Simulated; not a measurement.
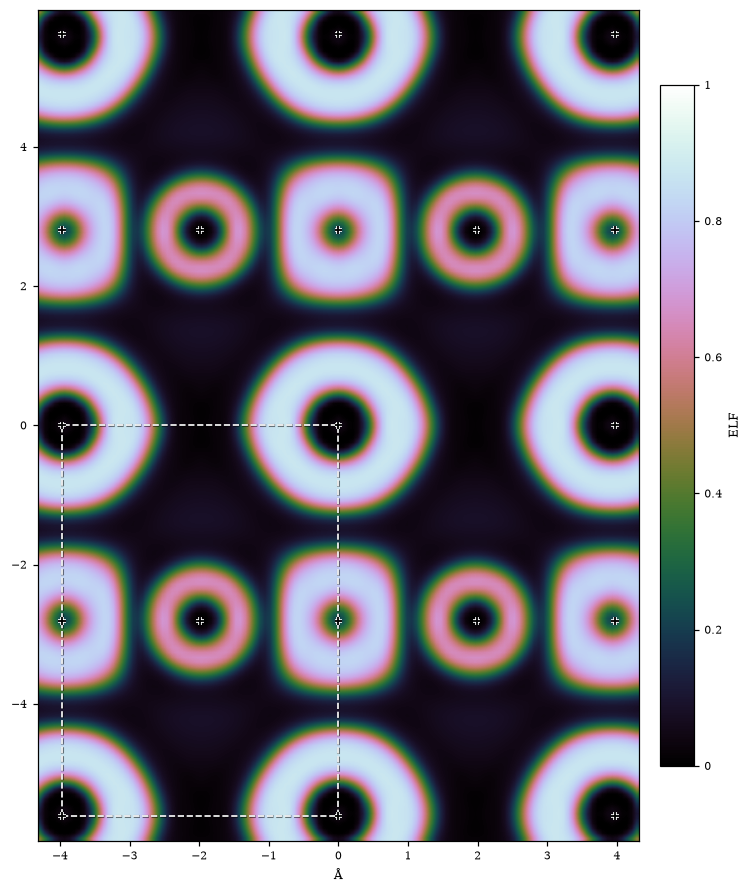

The ELF on a plane through atoms (crosses mark nuclei in the plane).

The calculation used DFT PBEsol, scalar-relativistic, plane waves, PAW.

Candidates:
A. BaTiO3, a = 3.97 Å, b = 3.97 Å, c = 3.97 Å, α = 90.00°, β = 90.00°, γ = 90.00°. Space group Pm-3m; computed without spin polarisation.
B. MoS2, a = 3.14 Å, b = 3.14 Å, c = 17.34 Å, α = 90.00°, β = 90.00°, γ = 120.00°. Space group P-6m2; a structure from a database of computed crystals, not necessarily the ambient phase; computed without spin polarisation.
C. InGaP2, a = 4.05 Å, b = 7.04 Å, c = 10.73 Å, α = 77.42°, β = 79.11°, γ = 73.25°. Space group R3m; a structure from a database of computed crystals, not necessarily the ambient phase; computed pressure about −3 GPa in this cell.

Which system is this?

Candidate A: BaTiO3 on the (101) plane of the conventional cell, which holds Ba, Ti and O. Ti–O (1.98 Å): the ELF peaks at about 0.85 in the valence shell of O, 0.6 Å from its nucleus, and is about 0.20 at the midpoint; no shared electron pair shows on this line. Ba–O (2.81 Å): the ELF is about 0.15 at the midpoint; a largely ionic contact.

Wall time of the runs: PBEsol cell relaxation (3 atoms), 41 s on one thread of AMD EPYC 7R43 (Zen 3); PBEsol single point (2 runs, 5 to 12 atoms), 9.5 s to 2.3 min each on 2 threads of Arm Neoverse V1. This isn't a like-for-like benchmark. The hosts were shared, so the times are rough. The program was a development build.
